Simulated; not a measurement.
# Calculations on InBi

**1. Relaxation**

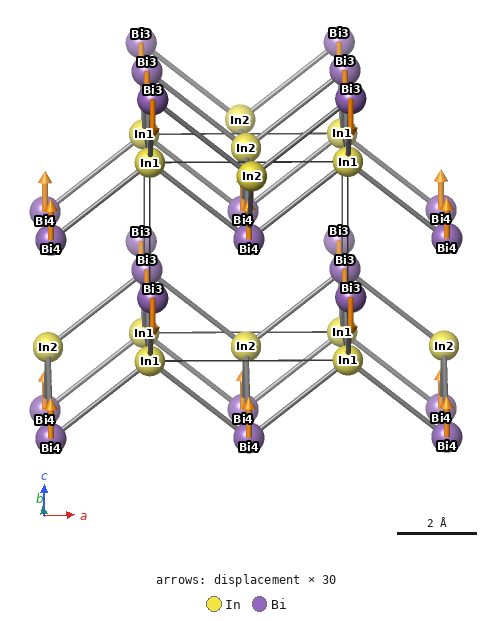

A relaxation of crystalline InBi (built on the InBi-type type). The starting structure is drawn; orange arrows show the displacements (the part carried along by the change of the cell is left out), 30 times their true length.

The picture is a ball-and-stick view of the cell of the calculation, seen from a free direction.

Case: volume × 1.040.

Computed with DFT PBE, scalar-relativistic, plane waves, PAW.

The input:
```yaml
crystal:
  lattice:
    - [5.0393067826, 0.0, 0.0]
    - [0.0, 5.0393067826, 0.0]
    - [0.0, 0.0, 5.1034195871]
  atoms:
    - { symbol: In, position: [0.0, 0.0, 0.0] }
    - { symbol: In, position: [0.5, 0.5, 0.0] }
    - { symbol: Bi, position: [0.0, 0.5, 0.3883333068] }
    - { symbol: Bi, position: [0.5, 0.0, 0.6116666932] }
basis:
  ecutwfc: 420
  ecutrho_ratio: 4
kpoints:
  mp_grid: { grid: [8, 8, 8] }
hamiltonian:
  xc: pbe
scf:
  occupations: { method: gaussian, width: 0.05 }
output:
  forces: true
  stress: true
  eigenvalues: true
  write_density: true
  write_potential: true
  elf: true
  volumetric_format: npy
relax:
  f_tol: 0.01
  max_steps: 40
  cell: { stress_tol: 0.1, fix: [volume] }
```

Launched with:
```bash
dft run input.yaml --threads 4 --pin off --max-ram 7168MiB --backend cpu --events-out ev --progress --plain --runs-dir out
```

Question: Atoms of which element are displaced furthest, and by how much?

Answer: Bismuth: up to 0.035 Å, against 0.000 Å for indium.

Question: What did the optimiser do to the structure, and how much energy did it gain?

Answer: Over 2 accepted moves (3 points after the start) the energy falls by 1.8 meV per cell of the calculation. The largest force component goes from 0.042 to 0.0095 eV/Å. Pressure: −1.35 GPa at the start and −1.12 GPa at the end. At 1 point the geometry stayed and the basis and grid were re-selected for the new cell (energy shift of less than 0.05 meV per cell of the calculation at most each time). The largest moves relative to the cell, 0.035 Å, are those of Bi3 and Bi4. Bi3 goes along −c. In stays in place. The drawn cell changes at constant volume: a = b 5.039 → 5.020 Å (−0.4 %), c 5.103 → 5.143 Å (+0.8 %). Near-neighbour distances that change, for instance: In1–Bi3 3.206 → 3.186 Å. The space group stays P4/nmm (No. 129). The run took 12 s on 4 threads of Intel(R) Xeon(R) 6975P-C (Granite Rapids), on a shared host, peak memory 0.63 GiB.

**2. Relaxation**

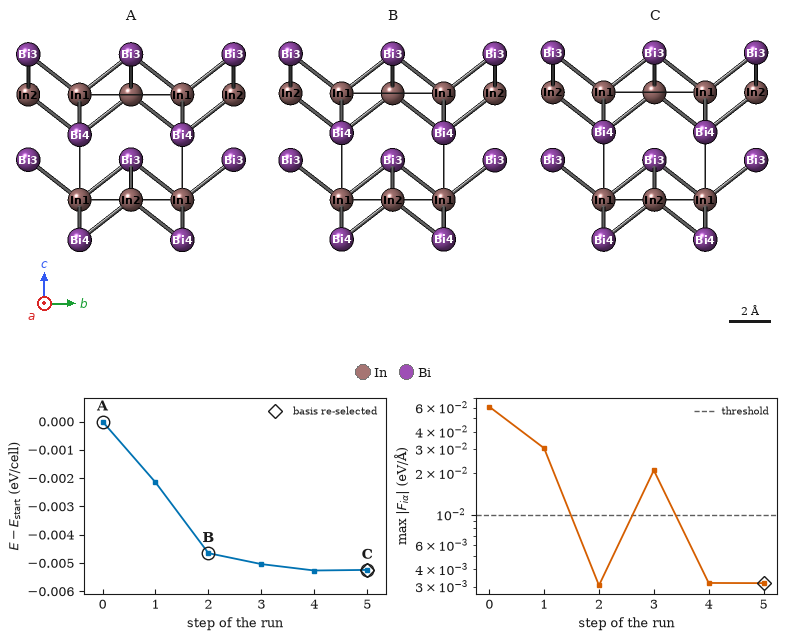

Frames of a relaxation of a crystal of InBi (built on the InBi-type type), marked on the history of the run. A ball-and-stick model of the cell of the calculation, seen along the a axis.

Case: volume × 1.070.

The calculation used DFT PBE, scalar-relativistic, plane waves, PAW.

The input:
```yaml
crystal:
  lattice:
    - [5.067511002, 0.0, 0.0]
    - [0.0, 5.067511002, 0.0]
    - [0.0, 0.0, 5.1923494145]
  atoms:
    - { symbol: In, position: [0.0, 0.0, 0.0] }
    - { symbol: In, position: [0.5, 0.5, 0.0] }
    - { symbol: Bi, position: [0.0, 0.5, 0.3814961488] }
    - { symbol: Bi, position: [0.5, 0.0, 0.6185038512] }
basis:
  ecutwfc: 420
  ecutrho_ratio: 4
kpoints:
  mp_grid: { grid: [8, 8, 8] }
hamiltonian:
  xc: pbe
scf:
  occupations: { method: gaussian, width: 0.05 }
output:
  forces: true
  stress: true
  eigenvalues: true
relax:
  f_tol: 0.01
  max_steps: 40
  cell: { stress_tol: 0.1, fix: [volume] }
```

Run as
```bash
dft run input.yaml --threads 4 --pin off --max-ram 7168MiB --backend cpu --events-out ev --progress --plain --runs-dir out
```

**What happens along the run?**

After 4 accepted moves (5 points after the start) the energy has fallen by 5.2 meV per cell of the calculation. Largest force component: 0.061 eV/Å at the start, 0.0032 eV/Å at the end. The pressure goes from −2.06 to −1.64 GPa. At 1 point the geometry stayed and the basis and grid were re-selected for the new cell (energy shift of less than 0.05 meV per cell of the calculation at most each time). The largest moves relative to the cell, 0.062 Å, are those of Bi3 and Bi4. Bi3 goes along −c. In stays in place. The drawn cell changes at constant volume: a = b 5.068 → 5.014 Å (−1.0 %), c 5.192 → 5.303 Å (+2.1 %). Some distances before and after: In1–Bi3 3.216 → 3.183 Å. The space group stays P4/nmm (No. 129). Energy changes below include the shifts from bases selected anew. From step 0 to 2: Bi atoms move most (0.05 Å), energy −4.6 meV per cell of the calculation. From step 2 to 5: energy −0.6 meV per cell of the calculation.

| step | E − E(0), meV/atom | largest force component, eV/Å | pressure, GPa | note |
| --- | --- | --- | --- | --- |
| 0 | 0.00 | 0.0609 | -2.06 |  |
| 1 | -0.54 | 0.0304 | -1.94 |  |
| 2 | -1.16 | 0.0031 | -1.73 |  |
| 3 | -1.26 | 0.0210 | -1.55 |  |
| 4 | -1.32 | 0.0032 | -1.64 |  |
| 5 | -1.31 | 0.0032 | -1.64 | same geometry, new basis |

**3. Distortion**

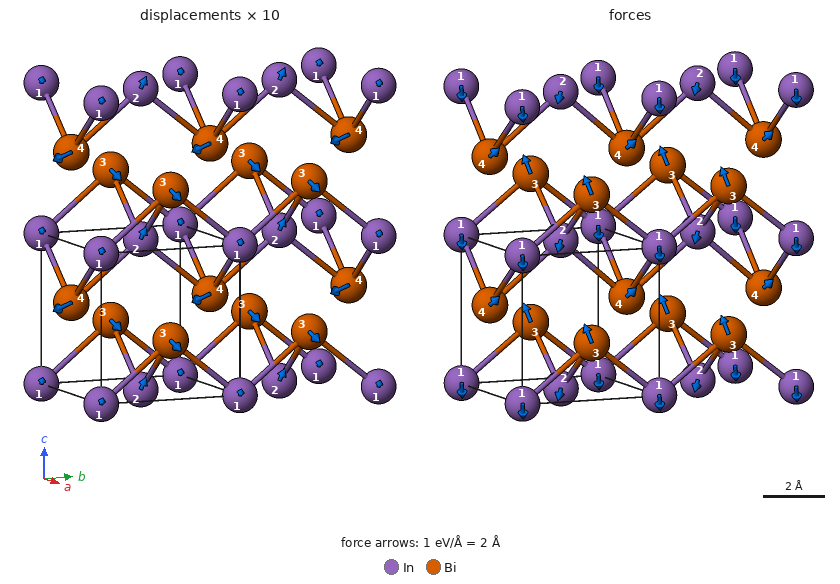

Left: solid InBi (built on the InBi-type type), with blue arrows for the displacements applied to it (without the part that the change of the cell carries along). Right: the displaced structure with the computed forces. Besides, the cell is strained by +1.0 % roughly along a, −1.4 % roughly along [0 1 3], −1.6 % roughly along [−1 3 −1] (volume −2.0 %). The picture is a ball-and-stick view of the cell of the calculation, repeated 1 × 2 × 2 with one cell outlined, seen slightly off an axis.

These are results of DFT PBE, scalar-relativistic, plane waves, PAW, not measurements. Set-up: plane-wave cutoff 420 eV; k-point mesh 8 × 8 × 8; occupations gaussian; smearing width 0.05 eV; no spin polarisation.

### Describe the distortion and the response.

Atoms are displaced by up to 0.09 Å (root mean square over those that move 0.06 Å) relative to the cell: Bi4 0.09 Å along [−2 −1 −1], In2 0.05 Å along [1 1 3]. No relaxation follows. It costs 10.6 meV per atom. Pressure: 0.0 GPa before, 1.0 GPa after. The principal stresses (compression positive) are 1.6 GPa along [0 2 −1], 1.1 GPa along [1 −1 −2], 0.3 GPa roughly along [3 1 1]. The largest force is 0.36 eV/Å, on Bi3, roughly along [−1 −1 3]. The forces mostly point back along the displacements (cosine −0.81). Among the bonded contacts that change: Bi–In 3.179 → 3.084 to 3.283 Å. The space group (tolerance 0.01 Å) goes from P4/nmm (No. 129) to P1 (No. 1).
